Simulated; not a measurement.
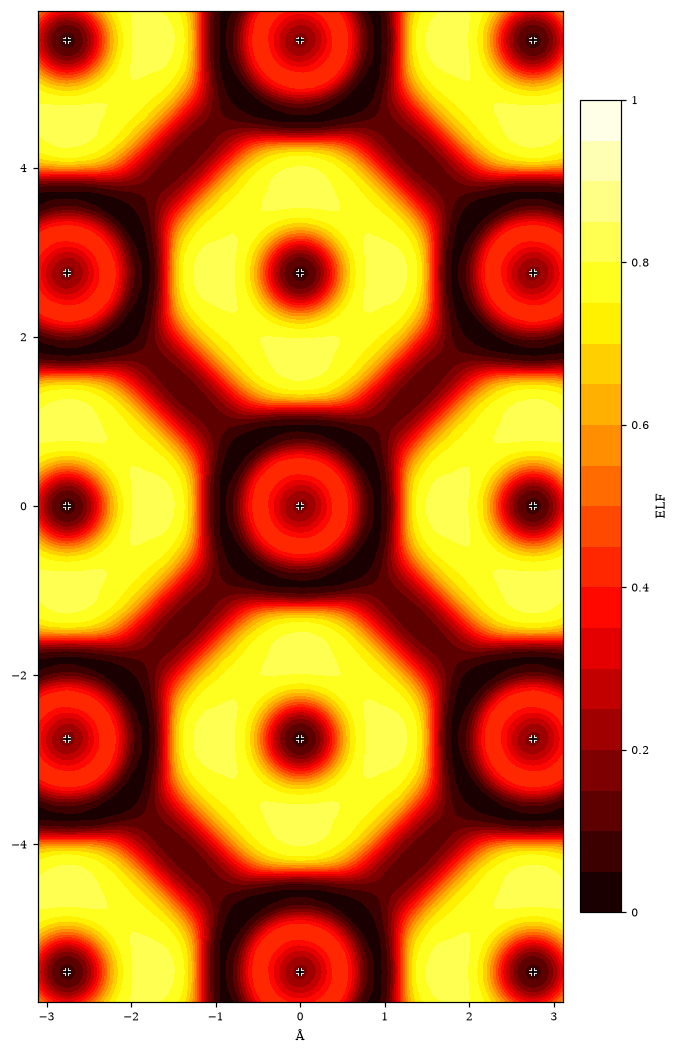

The ELF on a plane through atoms (crosses mark nuclei in the plane).

Method: DFT PBE, scalar-relativistic, plane waves, PAW.

Candidates:
A. MgSe, a = 5.51 Å, b = 5.51 Å, c = 5.51 Å, α = 90.00°, β = 90.00°, γ = 90.00°. Space group Fm-3m; a cell that goes back to a database of computed crystals (as listed there, or changed since), not necessarily the ambient phase.
B. Hf, a = 4.49 Å, b = 4.49 Å, c = 4.49 Å, α = 90.00°, β = 90.00°, γ = 90.00°. Space group Fm-3m.

Which candidate gave the map?

Answer. Candidate A: MgSe on the (010) plane of the conventional cell, which holds Mg and Se. Mg–Se (2.75 Å): the ELF is about 0.75 at the midpoint: a closed-shell, largely ionic contact.

Run times: of two timed runs behind this (PBE cell relaxation), the shorter took 5.6 s of wall time and the longer 10 s, on 1 to 2 threads of Arm Neoverse N1 or Arm Neoverse V2. The hosts were shared, and the program was a development build.
